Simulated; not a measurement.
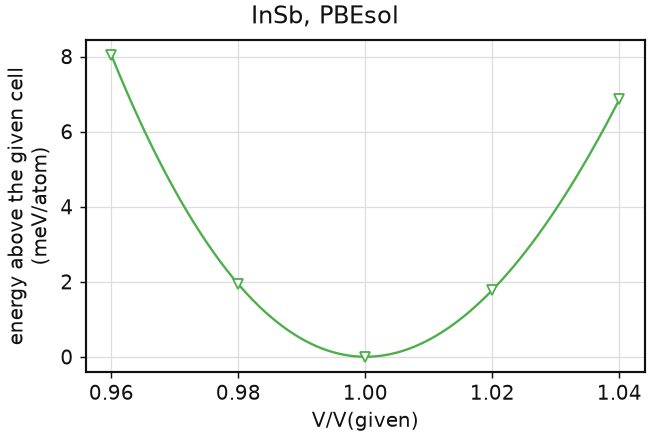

The figure shows the energy above the given cell against V/V(given) for InSb, space group F-43m (No. 216).

The given structure:
```yaml
crystal:
  lattice:
    - [0.00000, 3.25977, 3.25977]
    - [3.25977, 0.00000, 3.25977]
    - [3.25977, 3.25977, 0.00000]
  atoms:
    - { symbol: In, position: [0.00000, 0.00000, 0.00000] }
    - { symbol: Sb, position: [0.75000, 0.75000, 0.75000] }
```

Computed with an electronic-structure code: plane-wave density functional theory, PAW datasets, Gaussian smearing 0.05 eV: equation of state, the given cell scaled in volume with shape and atoms relaxed at each volume (as far as symmetry leaves them free); third-order Birch-Murnaghan fit. Level: PBEsol, no spin polarisation.

```tsv
setting	value
PAW set	soft_2
wave cutoff	420 eV
k mesh	8×8×8
```

V(given) is 34.64 Å³/atom.

From this curve and the settings, what does the calculation give for the pressure at the same points?

The pressure falls from 1.932 GPa at V/V(given) 0.96 to −1.528 GPa at 1.04, and changes sign near 1.00.

```csv
V/V(given),pressure (GPa)
0.96,1.932
0.98,0.910
1.00,0.000
1.02,-0.808
1.04,-1.528
```

Timing: 5 of the runs behind this (PBEsol single point; inputs of 2 atoms) needed 1.8 to 11 s of wall time each (median 1.9 s), on 4 threads (processor not recorded). The program was a development build.
